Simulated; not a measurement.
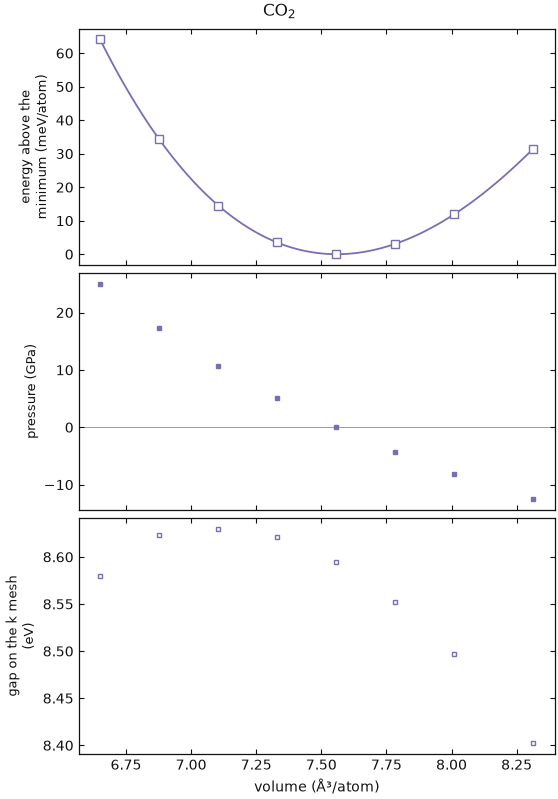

Computed with an electronic-structure code: third-order Birch-Murnaghan fit to density functional energies at scaled volumes of the given relaxed cell, shape and atoms relaxed at each volume (as far as symmetry leaves them free); energies count from the fitted minimum; plane waves with PAW datasets, Γ-centred k mesh. Level: r2SCAN, no spin polarisation.

- wave cutoff: 500 eV
- k mesh: 8×8×8
- occupations: Gaussian
- smearing width: 0.02 eV

Cell as given: a = 4.055 Å, b = 4.055 Å, c = 4.055 Å, α = 122.37°, β = 122.37°, γ = 85.94°; 6 atoms.

Figure. Energy above the minimum, pressure and gap on the k mesh against volume for CO₂, space group I-42d (No. 122).

A third-order Birch–Murnaghan fit gives V0 = 7.56 Å³/atom, B0 = 155 GPa and B′ = 3.6. The energy above the minimum is 64.1 meV/atom at volume 6.651 Å³/atom and 31.5 meV/atom at 8.313 Å³/atom; the lowest computed point is at volume 7.557 Å³/atom (0.0 meV/atom), and no other minimum shows. The pressure falls from 24.96 GPa at volume 6.651 Å³/atom to −12.47 GPa at 8.313 Å³/atom, and changes sign near 7.56 Å³/atom. The gap on the k mesh stays open and runs from 8.580 eV at volume 6.651 Å³/atom to 8.402 eV at 8.313 Å³/atom, with its largest value, 8.630 eV, at 7.104 Å³/atom.

Wall time of the runs with 6 atoms in the input, where recorded: r2SCAN fixed-volume relaxation (7 runs), 23 to 36 s each; r2SCAN cell relaxation, 46 s. They ran on 2 threads of Arm Neoverse V1 or virtual AMD Turin (Zen 5). The times give a sense of scale, and aren't a controlled comparison. The hosts were shared, and the program was a development build.
